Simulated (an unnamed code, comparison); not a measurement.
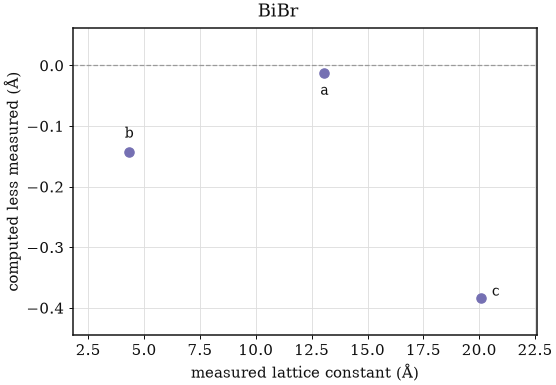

Plotted: comparison of calculated and measured values of the lattice constant for BiBr, space group C2/m (No. 12). The deviations are plotted against the measured values.

Computed with the unnamed code: density functional and related methods for the ideal system with static nuclei, beside a published experiment.

```tsv
setting	value
method	LDA
wave cutoff	420 eV
k mesh	10x10x2
```

The measurement: quoted from earlier crystal structure work; bulk crystal.

**How well does the calculation follow the measurement?**

The mean deviation, computed less measured, is −0.18 Å and the mean absolute deviation 0.18 Å; every computed value is too low.

**Which value is missed most?**

The largest miss is that of c: 19.68 computed against 20.06 Å measured.

Note: measured value quoted from an earlier experiment; about the measurement of a: literature value quoted from earlier structure work; temperature not stated; same cell edge in the same C2/m setting; static computed cell against a measured one of unstated temperature; about the measurement of b: literature value quoted from earlier structure work; temperature not stated; same cell edge along the chains in the same C2/m setting; static against measured cell; about the measurement of c: literature value quoted from earlier structure work; temperature not stated; same two-layer stacking repeat in the same C2/m setting; static against measured cell.

Notes kept with the whole set of runs made for this paper; some concern runs or levels that aren't shown here:
- Gaps are listed without sign. In a narrow-gap compound of elements this heavy, spin-orbit coupling can close the PBE gap and reopen it inverted, so a small PBE+SOC gap may stand for inverted bands; no parity analysis was made, and no spin-orbit shift is carried over from PBE.
- Levels not marked +SOC leave out spin-orbit coupling, which matters for the bands of elements this heavy.
- Cells, moduli and phonons were computed without spin-orbit coupling.
- Plain PBE (with or without D3, U or spin-orbit coupling) is not among the levels shown.

Timing: 4 of the runs behind this (unnamed code; inputs of 16 atoms) needed 3.1 s to 6.4 min of wall time each, on 8 threads of Arm Neoverse V1 or Intel Xeon Platinum 8488C (Sapphire Rapids). For example: LDA single point, 3.1 s; LDA cell relaxation, 3.4 min. Launch command: `dft run input.yaml --threads 8 --pin off --max-ram 22528MiB --backend cpu --events-out ev --progress --plain --runs-dir out`. This isn't a like-for-like benchmark. The hosts were shared, so the times are rough. The unnamed code was a development build.
